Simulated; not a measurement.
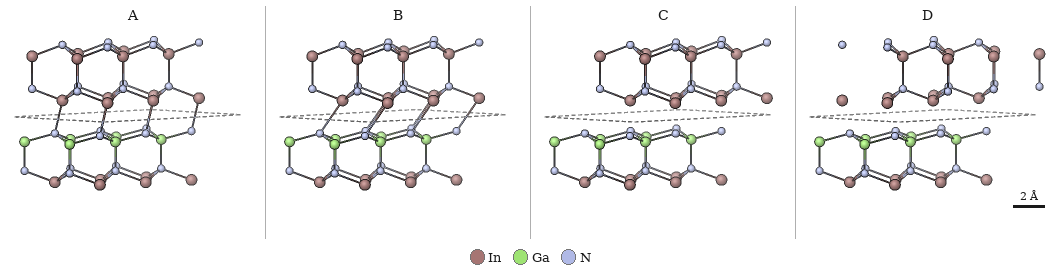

Frames of a one-coordinate scan of solid In3GaN4 (P3m1). A ball-and-stick model of the layers on both sides of the dashed plane, seen from the side, nearly along that plane.

Method: DFT r2SCAN, scalar-relativistic, plane waves, PAW. Settings: plane-wave cutoff 500 eV; k-point mesh 11 × 11 × 3; occupations gaussian; smearing width 0.03 eV; no spin polarisation. Energies (free energies at the smearing named) are counted from the relaxed crystal.

> Which coordinate changes from frame to frame?

The crystal above a cut along the (0 0 1) plane of the conventional cell (between a plane of N below and one of In above, 2.18 Å apart) is slid rigidly by fractions of an in-plane lattice vector 5.98 Å long (a generalised stacking fault). In the frames the slip is 0.083 (A), 0.25 (B), 0.50 (C), 0.917 (D). One cut stands in each cell, which starts 11.2 Å high; nothing is relaxed, and the dashed outline marks the cut. Their energies are 209 mJ/m², 1594 mJ/m², 1513 mJ/m², 205 mJ/m².

Time and hardware: 12 of the runs behind this (r2SCAN single point; inputs of 8 atoms) needed 13 to 37 s of wall time each (median 29 s), on 2 threads of Intel Xeon 6975P-C (Granite Rapids). The hosts were shared, and the program was a development build.
